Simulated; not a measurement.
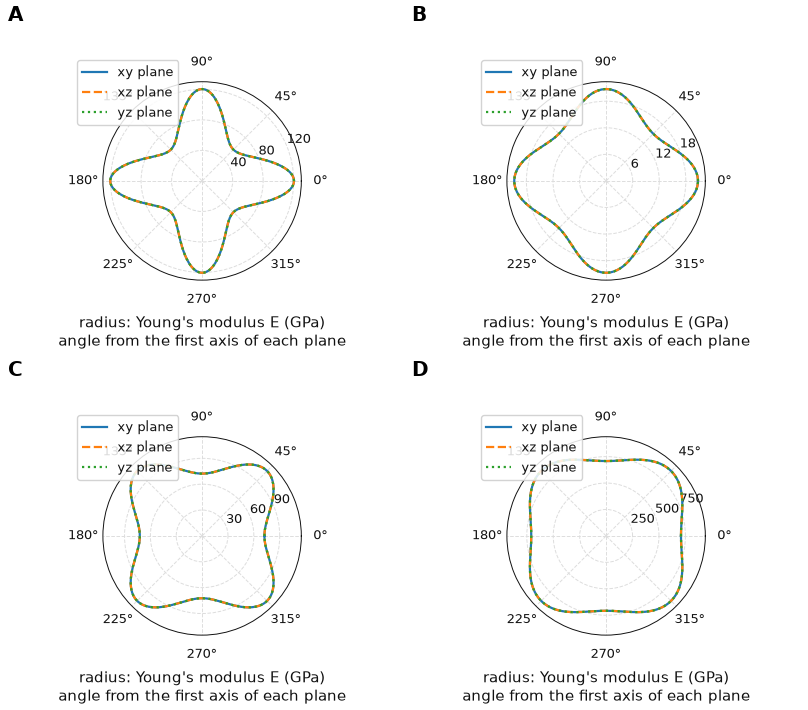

Each panel shows the Young's modulus as a function of direction in the xy, xz and yz planes for one of these solids: AlAs, F-43m (No. 216), 22.7 Å³/atom; BN, F-43m (No. 216), 6.0 Å³/atom; CsI, Pm-3m (No. 221), 47.6 Å³/atom; SnSe, Fm-3m (No. 225), 27.3 Å³/atom.

Calculation: all-electron LAPW DFT, no spin polarisation; elastic constants in Voigt order on the axes of the given cell. Level: PBEsol.

Which panel belongs to which solid?

Answer. A is SnSe (E along x, y, z: 120, 120, 120 GPa); B is CsI (E along x, y, z: 20.7, 20.7, 20.7 GPa); C is AlAs (E along x, y, z: 72.3, 72.3, 72.3 GPa); D is BN (E along x, y, z: 708, 708, 708 GPa).

For BN, limits of the calculation: cell stressed by over 3 GPa.

Cost: 4 timed runs behind this (PBEsol elastic-constant; inputs of 2 atoms) took 23 to 61 s of wall time each, on one thread of various Arm Neoverse and Intel Xeon processors. The hosts were shared, and the program was a development build.
